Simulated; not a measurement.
A series of calculations on Ti2O3 and related structures

### Relaxation

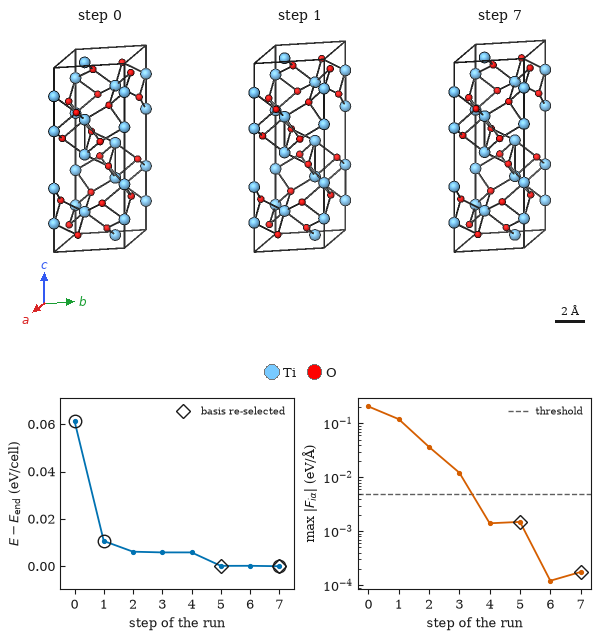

Frames of a relaxation of a crystal of Ti2O3 (set up in R-3c), marked on the history of the run. The picture is a ball-and-stick view of the conventional cell (3 times the calculation's cell), seen slightly off an axis. Lengths and directions refer to the drawn axes.

Theory: DFT PBE, scalar-relativistic, plane waves, PAW.

Input
```yaml
crystal:
  lattice:
    - [2.5745011249, 1.4863889175, 4.54733]
    - [-2.5745011249, 1.4863889175, 4.54733]
    - [0.0, -2.972777835, 4.54733]
  atoms:
    - { symbol: Ti, position: [0.845, 0.845, 0.845] }
    - { symbol: Ti, position: [0.655, 0.655, 0.655] }
    - { symbol: Ti, position: [0.155, 0.155, 0.155] }
    - { symbol: Ti, position: [0.345, 0.345, 0.345] }
    - { symbol: O, position: [0.067, 0.433, 0.75] }
    - { symbol: O, position: [0.75, 0.067, 0.433] }
    - { symbol: O, position: [0.433, 0.75, 0.067] }
    - { symbol: O, position: [0.933, 0.567, 0.25] }
    - { symbol: O, position: [0.25, 0.933, 0.567] }
    - { symbol: O, position: [0.567, 0.25, 0.933] }
basis:
  ecutwfc: 420
kpoints:
  mp_grid: { grid: [12, 12, 12] }
hamiltonian:
  xc: pbe
scf:
  occupations: { method: gaussian, width: 0.1 }
output:
  forces: true
  stress: true
  eigenvalues: true
relax:
  adjacent_minimum: "off"
  f_tol: 0.005
  max_steps: 80
  cell: { stress_tol: 0.05 }
```

Command:
```bash
dft run input.yaml --threads 4 --pin off --max-ram 10240MiB --backend cpu --events-out ev --progress --plain --runs-dir out
```

### What happens along the run?

After 5 accepted moves (7 points after the start) the energy has fallen by 61.3 meV per cell of the calculation. Largest force component: 0.21 eV/Å at the start, 0.00018 eV/Å at the end. The pressure goes from 1.08 to 0.00 GPa. The SCF was repeated twice at an unchanged geometry on a basis and grid sized afresh for the cell, which shifted the energy by 5.7 meV per cell of the calculation at most. The largest moves relative to the cell, 0.024 Å, are those of O5, O6, O7, O8, O9 and O10. O5 goes along −a. By element the largest moves are O 0.024 Å, Ti 0.004 Å. Cell: a = b 5.149 → 5.101 Å (−0.9 %), c 13.642 → 14.006 Å (+2.7 %). Volume +0.7 %. Some distances before and after: Ti1–Ti2 2.592 → 2.668 Å, Ti1–Ti3 2.990 → 2.964 Å, Ti1–O10 2.013 → 2.021 Å, Ti1–O5 2.084 → 2.078 Å. Among the angles between lasting bonds that change: Ti3–O10–Ti4 76.9° → 79.9°. The space group stays R-3c (No. 167). Cost: 2.6 min on 4 threads of Intel(R) Xeon(R) Platinum 8259CL CPU @ 2.50GHz (Skylake/Cascade Lake) (shared host), peak memory 1.1 GiB. From step 0 to 1: volume +0.6 %, energy −50.7 meV per cell of the calculation. From step 1 to 7: volume +0.2 %, energy −10.7 meV per cell of the calculation.

```
step  E − E(0), meV/atom  largest force component, eV/Å  pressure, GPa  volume, Å³/atom                      note
   0                0.00                         0.2052           1.08           10.441                          
   1               -5.07                         0.1195           0.11           10.498                          
   2               -5.52                         0.0365          -0.03           10.512                          
   3               -5.55                         0.0122           0.00           10.513                          
   4               -5.55                         0.0014           0.00           10.514                          
   5               -6.12                         0.0015           0.09           10.514  same geometry, new basis
   6               -6.12                         0.0001           0.00           10.519                          
   7               -6.13                         0.0002           0.00           10.519  same geometry, new basis
```

### Relaxation

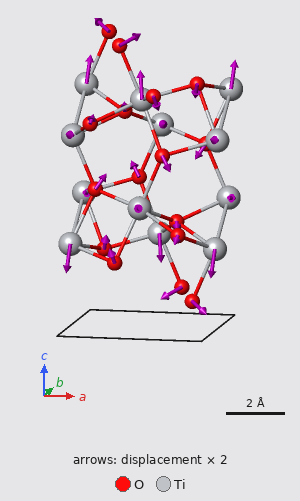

This is a relaxation of a slab of composition TiO2 (cut from the R-3c phase). The starting structure is drawn; purple arrows show the displacements, 2 times their true length.

A ball-and-stick model of the cell of the calculation, outlined in the plane, without the vacuum, seen slightly off an axis.

Case: (0 1 2) slab, atoms relaxed. The slab is the (0 1 2) face of Ti2O3.

These are results of DFT PBE, scalar-relativistic, plane waves, PAW, not measurements. Settings: plane-wave cutoff 420 eV; k-point mesh 7 × 6 × 1; occupations gaussian; smearing width 0.1 eV; no spin polarisation; dipole correction; atoms relaxed in a fixed cell; force threshold 0.02 eV/Å; at most 60 steps.

What happened in the run?

Answer. After 8 accepted moves (9 points after the start) the energy has fallen by 13.973 eV per cell of the calculation. The largest force component goes from 8.1 to 0.011 eV/Å. The line search rejected the trial step at point 6 of the run, counted from 0. The largest moves relative to the layer's centre, 0.51 Å, are those of Ti atoms. By element the largest moves are Ti 0.51 Å, O 0.47 Å. The cell stays as it was. Near-neighbour distances that change, for instance: O–Ti 2.078 → 2.901 Å, Ti–Ti 2.668 → 3.155 Å, O–Ti 2.021 → 1.600 Å, Ti–Ti 2.964 → 3.266 Å. Bonds break, among them: O–Ti (2.08 → 2.90 Å). Among the angles between lasting bonds that change: O–Ti–O 169.4° → 140.2°, O–Ti–O 169.4° → 141.8°, Ti–O–Ti 79.9° → 106.3°.

### A change

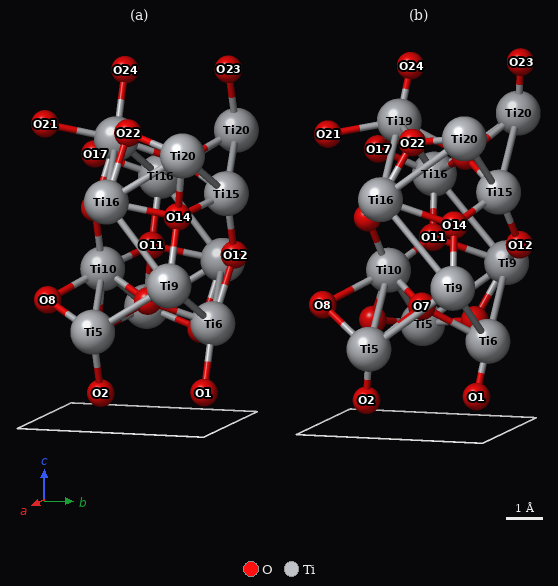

Left: a (0 1 2) slab of Ti2O3 as cut from the relaxed bulk. Right: the same structure after one change, at the same scale. The picture is a ball-and-stick view of the cell of the calculation, outlined in the plane, without the vacuum, seen slightly off an axis.

Method: DFT PBE, scalar-relativistic, plane waves, PAW. Settings: plane-wave cutoff 420 eV; occupations gaussian; smearing width 0.1 eV; no spin polarisation. The k-mesh is chosen for each cell (7×6×9, 7×6×1).

The atoms of the slab are relaxed at the bulk's in-plane cell.

How do the computed properties respond?

The slab isn't stoichiometric; relaxing it gains 3.988 J/m². The top spacing, between the O2 and O2 planes, goes from 1.40 to 1.85 Å (+32.1 %), the bottom one (O2 to O2) from 1.40 to 1.85 Å (+32.1 %). The lattice vectors keep their values. The largest moves relative to the layer's centre, 0.51 Å, are those of Ti atoms. Largest moves by element: Ti 0.51 Å, O 0.47 Å. Some distances before and after: O–Ti 2.078 → 1.872 to 2.901 Å, Ti–Ti 2.668 → 3.155 Å, O–Ti 2.021 → 1.600 to 2.184 Å, Ti–Ti 2.964 → 3.143 to 3.266 Å. Contacts break: O–Ti (2.08 → 2.90 Å).
